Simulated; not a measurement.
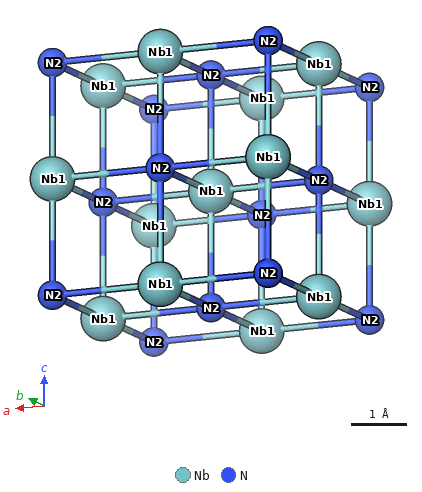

Fig. 1: The structure as given in the input (ball-and-stick view of the cell 4 times as large as that of the calculation, set on its symmetry axes, seen at an oblique angle; atoms are numbered from 1 in the order of the input). Near neighbours in the crystal (not all of them lie inside the picture): Nb has 6 N at 2.19 Å; N has 6 Nb at 2.19 Å.

**NbN: phonon calculation**

NbN (2 atoms in the cell), computed with DFT PBE, scalar-relativistic, plane waves, PAW, no spin polarisation.

The structure derives from an entry of the Crystallography Open Database. It belongs to a series of runs on one base structure; here: zone-centre phonons at 9 GPa. Figures and captions count atoms from 1; the log counts them from 0 in places.

### The input
```yaml
crystal:
  lattice:
    - [0.0, 2.1912299254, 2.1912299254]
    - [2.1912299254, 0.0, 2.1912299254]
    - [2.1912299254, 2.1912299254, 0.0]
  atoms:
    - { symbol: Nb, position: [0.5, 0.5, 0.5] }
    - { symbol: "N", position: [0.0, 0.0, 0.0] }
basis:
  ecutwfc: 420
kpoints:
  mp_grid: { grid: [16, 16, 16] }
hamiltonian:
  xc: pbe
scf:
  occupations: { method: fermi_dirac, width: 0.15 }
output:
  eigenvalues: true
phonons:
  method: dfpt
  eigenvectors: true
```

Machine: 1 thread of AMD EPYC (Zen 3), 189 GiB of memory available, shared host.

Launched with:
```bash
dft run input.yaml --threads 1 --pin off --max-ram 3072MiB --backend cpu --events-out ev --progress --plain --runs-dir out
```

### Output
```
Engine: dft, x86_64-unknown-linux-gnu
Pseudopotentials: kind: paw
Pseudopotential: Nb, paw, valence charge 13, recommended cutoff 420 eV (normal), Nb.paw
Pseudopotential: N, paw, valence charge 5, recommended cutoff 420 eV (normal), N.paw
Functional definition: PBE
  parameter kappa = 0.804
  parameter beta = 0.06672455060314922
  exchange = pbe_x(kappa = kappa, mu = beta*pi^2/3)
  correlation = pbe_c(beta = beta)
Crystal: 2 atoms, lattice volume = 21.042 Å³
Basis set: ecut = 420 eV, 411 PW (Γ), exchange–correlation on 48×48×48 points (8 copies of the dense FFT grid, shifted against one another)
Bands: 13, of which v1, the nominal top of the filled ones, is band 9 counted from 1 (8 counted from 0)
Symmetry: 48 space group operations
k-points: 349 of 4096 (irreducible under 8 space group operations, time reversal used)
Non-local potential: Nb, projectors of the file, l = 0: 3, l = 1: 2, l = 2: 2, l = 3: 1
Non-local potential: N, projectors of the file, l = 0: 2, l = 1: 2, l = 2: 1
PAW form: soft (Blöchl's): semilocal exchange-correlation on the pseudo side does not see the compensation charge
PAW one-centre angular grid: Nb, 590 points (default); XC on 64 Gauss nodes
PAW one-centre angular grid: N, 110 points (default); XC on 64 Gauss nodes
Initial density: superposition of atomic densities (neutral atoms: chi_scale 0, normalization atom), corrected by the library's trained network
Initial wavefunctions: pseudopotential atomic-orbital guess
Functional: x = pbe(κ = 0.804, μ = 0.2195149727645171), c = pbe(β = 0.06672455060314922)
SCF iter   1: F=—  HF=-4938.230131 eV  |F-HF|=—  |Δ(HF+E_count)|=         —  Δρ=1.85e-3  dr2=2.54e-4  ethr=1.77e-3  ⟨swp⟩=5.0  Hψ=51993  notcnv=0  defer=24
automatic band count: the SCF goes on with 17 bands, as 13 were too few: the levels above may hold too much charge
preconditioner: auto → none  [metal: Δε(μ)=0.021 eV  Ē_g=15.120 eV  σ=0.150 eV  W_gap=0.03  n_scr=8 (ndim 8)  ℏωp=25.6 eV  f_vac=0.000  D(μ)=0.96/eV (n_scr^D=14)  sad-step TF]
SCF iter   2: F=—  HF=-4938.230279 eV  |F-HF|=—  |Δ(HF+E_count)|=   1.48e-4  Δρ=1.05e-3  dr2=8.69e-5  ethr=1.41e-6  ⟨swp⟩=2.3  Hψ=11387  notcnv=0  defer=24
SCF iter   3: F=—  HF=-4938.230385 eV  |F-HF|=—  |Δ(HF+E_count)|=   1.06e-4  Δρ=1.76e-4  dr2=4.92e-6  ethr=4.83e-7  ⟨swp⟩=2.2  Hψ=7165  notcnv=0  defer=24
SCF iter   4: F=—  HF=-4938.230385 eV  |F-HF|=—  |Δ(HF+E_count)|=   1.07e-7  Δρ=5.50e-5  dr2=3.39e-7  ethr=2.73e-8  ⟨swp⟩=1.3  Hψ=6054  notcnv=0  defer=24
SCF iter   5: F=—  HF=-4938.230385 eV  |F-HF|=—  |Δ(HF+E_count)|=   5.69e-7  Δρ=6.16e-6  dr2=3.90e-9  ethr=1.88e-9  ⟨swp⟩=2.3  Hψ=8170  notcnv=0  defer=24
SCF iter   6: F=—  HF=-4938.230385 eV  |F-HF|=—  |Δ(HF+E_count)|=  7.84e-10  Δρ=2.21e-6  dr2=5.70e-10  ethr=2.17e-11  ⟨swp⟩=2.0  Hψ=7321  notcnv=0  defer=24
SCF iter   7: F=—  HF=-4938.230385 eV  |F-HF|=—  |Δ(HF+E_count)|=  1.44e-10  Δρ=5.95e-7  dr2=3.59e-11  ethr=3.17e-12  ⟨swp⟩=2.0  Hψ=8620  notcnv=0  defer=24
SCF iter   8: F=-4938.230385 eV  HF=-4938.230385 eV  |F-HF|=1.82e-12  |Δ(HF+E_count)|=  6.37e-12  Δρ=1.67e-8  dr2=3.35e-14  ethr=1.00e-12  ⟨swp⟩=7.1  Hψ=22563  notcnv=0
SCF 1 converged in 8 iterations: F = -4938.230385 eV  dr2 = 3.35e-14
  greatest PAW one-centre occupation: 0.998 electrons in one spin orbital (limit 2), on the Nb atom at site 0 (counted from 0), in its partial waves of l = 0
DFPT response loops at Γ: preconditioner auto → Kerker (q_TF=auto, 2.658 Å⁻¹) (partly filled bands, converged f_vac=0.000); β = 1.00, the filter's whole step (`scf.mixing.beta` (0.50) is not read by the response loops under this deck's `scf.mixing.preconditioner`; to damp them name `kerker` or `kerker_dos`, under which they read `scf.mixing.beta`, and type it under 1.00, their step now; both keys bind the ground state too); Broyden in place of MSR1
SCF converged after 8 iterations
Free energy (F): -4938.230385 eV
Harris-Foulkes:  -4938.230385 eV  (|F-HF|=1.82e-12)
Internal energy: -4938.159708 eV  (E = F + TS)
E sigma→0 (E₀):  -4938.195047 eV
Entropy (-TS):   -0.070677 eV (-35.339 meV/atom)
Fermi energy:    20.764930 eV
--- Per-component energies (eV) ---
  E_band       = -7.019568
  E_kinetic    = 529.737211
  E_local      = -717.319177  (includes V_loc(G=0)·N_el)
  E_nonlocal   = 163.880492
  E_hartree    = 217.320388
  E_xc         = -237.593431
  E_vxc        = -292.101800  (∫ρ·V_xc dr)
  E_paw        = -3200.172613  (= ΣΔE_a)
  E_vpaw       = -125.857171  (= ΣTr[D̂ρ^β])
  E_aug_tail   = 0.000100  (compensation charges beyond the density's cutoff)
  E_ewald      = -1694.012678
  E_smearing   = -0.070677  (= −TS)
  E_closure    = 0.000000  (closes the sum)
  Σ components = -4938.230385   (vs F -4938.230385, Δ=0.00e0)
--- Band table (eV; the first three rows and the last of 349) ---
  k-point 0: bands = ["-35.5963", "-11.2549", "-11.2549", "-11.2549", "3.1063", "17.4086", "17.4086", "17.4086", "18.7483", "18.7483", "18.7483", "20.6408", "20.6408", "24.0651", "30.1368", "43.5743", "43.5743"]
  k-point 1: bands = ["-35.5910", "-11.3002", "-11.2586", "-11.2586", "3.1935", "16.9304", "17.0398", "17.0398", "18.8991", "18.8991", "19.0098", "21.0501", "21.0501", "24.3003", "30.3981", "42.6561", "43.0857"]
  k-point 2: bands = ["-35.5759", "-11.4271", "-11.2689", "-11.2689", "3.4436", "15.9907", "16.3155", "16.3155", "19.2304", "19.2304", "19.4046", "22.0054", "22.0054", "24.9143", "31.1134", "41.0066", "41.7817"]
  k-point 348: bands = ["-35.4087", "-11.8828", "-11.8828", "-11.6470", "4.4503", "14.0403", "14.7277", "14.7277", "20.6668", "20.6668", "23.6230", "24.2858", "25.4110", "32.6463", "32.6987", "32.6987", "36.9292"]
--- Phonons (Γ-DFPT): 2 representative perturbations + reference, on 349 of 4096 k-points (Σ response iterations 6) ---
  k mesh reduced under 8 symmetry operations, with k and −k counted as one. Each operation leaves every solved perturbation unchanged. A smaller set is not used because it would not reduce the number of displacements times k-points to solve
  ASR residual: 1.928e-3 → 0.000e0 eV/Å²; symmetrization residual: 2.118e-6 eV/Å²
  ASR residual per site (eV/Å²): 1.93e-3 2.28e-4
  Γ frequencies (cm⁻¹): 0.00 0.00 0.00 410.87 410.87 410.87
  non-analytic LO–TO correction: not included (Born effective charges unavailable; polar crystals: no LO–TO splitting at Γ)
```

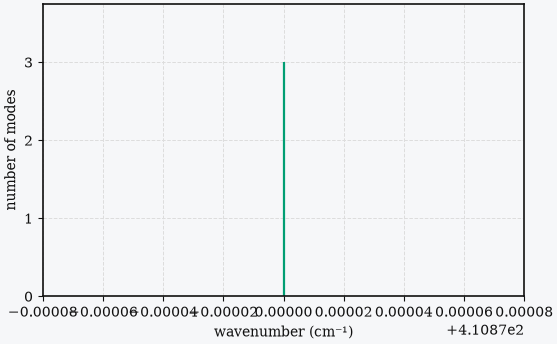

Fig. 2: Optical phonons at the zone centre (no LO–TO term); neighbouring modes closer than 3 cm⁻¹ are counted in one stick. 3 modes from 411 to 411 cm⁻¹, none imaginary.

### Summary

| quantity | value |
| --- | --- |
| outcome | converged |
| space group (tolerance 0.01 Å) | Fm-3m (225) |
| electrons treated | 18 |
| free energy | −4938.2304 eV |
| Fermi energy | 20.765 eV |
| gap on the k-point mesh | none (metallic) |
| wall time | 61 s |
| peak memory | 0.62 GiB |

Results are sensitive to the k-point mesh.
